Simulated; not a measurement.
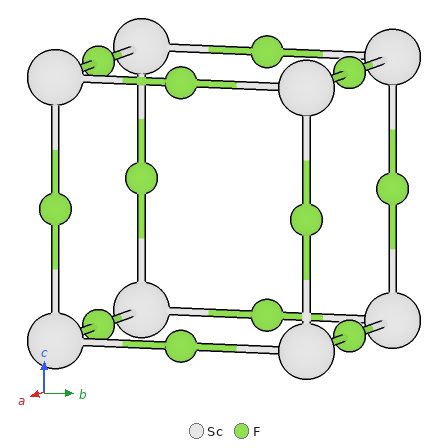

System: ScF₃, space group Pm-3m (No. 221). The picture shows the cell.

Starting cell:
```
CELL_PARAMETERS angstrom
4.01245 0.00000 0.00000
0.00000 4.01245 0.00000
0.00000 0.00000 4.01245
ATOMIC_POSITIONS crystal
Sc 0.00000 0.00000 0.00000
F 0.50000 0.00000 0.00000
F 0.00000 0.50000 0.00000
F 0.00000 0.00000 0.50000
```

Computed with an electronic-structure code: deformation of a crystal at fixed volume, lengths along the axis scaled against those across it, fractional coordinates fixed, by plane-wave density functional theory with PAW datasets, free energies less that of the undisturbed cell, pressure positive in compression; scalar-relativistic. Level: r2SCAN, no spin polarisation.

wave cutoff 500 eV; k mesh 6×6×6; occupations Gaussian; smearing width 0.05 eV; k shift (0, 0, 0) (mesh steps); start as given; path tetragonal; axis direction (0, 0, 1) (Cartesian unit vector).

What does the calculation give for the energy change and pressure against relative axial ratio? The relative axial ratio takes the values 0.650, 0.707, 0.780, 0.850, 0.920, 0.960, 1.000, 1.050, 1.100, 1.200, 1.300, 1.414, 1.500.

The energy change is 2566 meV/atom at relative axial ratio 0.650 and 1193 meV/atom at 1.500; the lowest computed point is at relative axial ratio 1.000 (0 meV/atom), and no other minimum shows. The pressure goes from 54.6 GPa at relative axial ratio 0.650 to 32.3 GPa at 1.500, not monotonically, with a low of 1.4 GPa at 1.000.

```json
{"axial ratio relative to the start": "0.650", "energy change (meV/atom)": "2566", "pressure (GPa)": "54.6"}
{"axial ratio relative to the start": "0.707", "energy change (meV/atom)": "1488", "pressure (GPa)": "34.0"}
{"axial ratio relative to the start": "0.780", "energy change (meV/atom)": "674", "pressure (GPa)": "17.0"}
{"axial ratio relative to the start": "0.850", "energy change (meV/atom)": "261", "pressure (GPa)": "7.7"}
{"axial ratio relative to the start": "0.920", "energy change (meV/atom)": "63", "pressure (GPa)": "2.9"}
{"axial ratio relative to the start": "0.960", "energy change (meV/atom)": "15", "pressure (GPa)": "1.7"}
{"axial ratio relative to the start": "1.000", "energy change (meV/atom)": "0", "pressure (GPa)": "1.4"}
{"axial ratio relative to the start": "1.050", "energy change (meV/atom)": "19", "pressure (GPa)": "1.9"}
{"axial ratio relative to the start": "1.100", "energy change (meV/atom)": "71", "pressure (GPa)": "3.2"}
{"axial ratio relative to the start": "1.200", "energy change (meV/atom)": "250", "pressure (GPa)": "8.0"}
{"axial ratio relative to the start": "1.300", "energy change (meV/atom)": "506", "pressure (GPa)": "14.7"}
{"axial ratio relative to the start": "1.414", "energy change (meV/atom)": "871", "pressure (GPa)": "24.2"}
{"axial ratio relative to the start": "1.500", "energy change (meV/atom)": "1193", "pressure (GPa)": "32.3"}
```

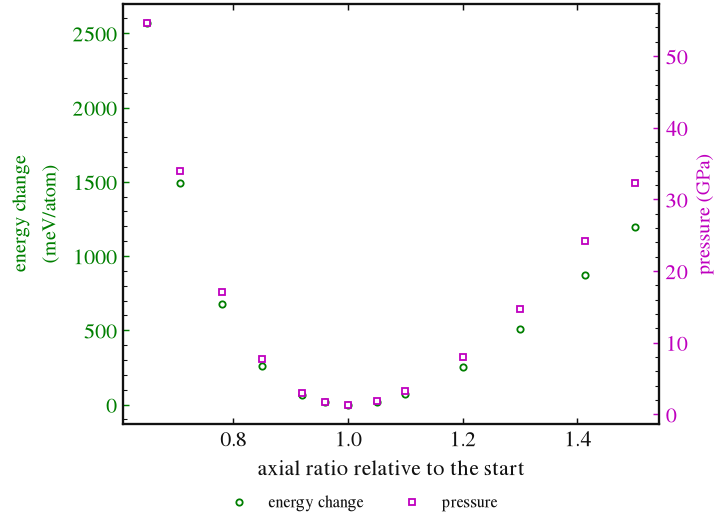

Note: atoms far too close at some points of the scan; reference crystal is not relaxed.

Cost: 13 of the runs behind this (r2SCAN single point; inputs of 4 atoms) took 5.4 to 11 s of wall time each (median 8.8 s), on one thread of Arm Neoverse V1. Launch command: `dft run input.yaml --threads 1 --pin off --max-ram 2560MiB --backend cpu --events-out ev --progress --plain --runs-dir out`. The hosts were shared, and the program was a development build.
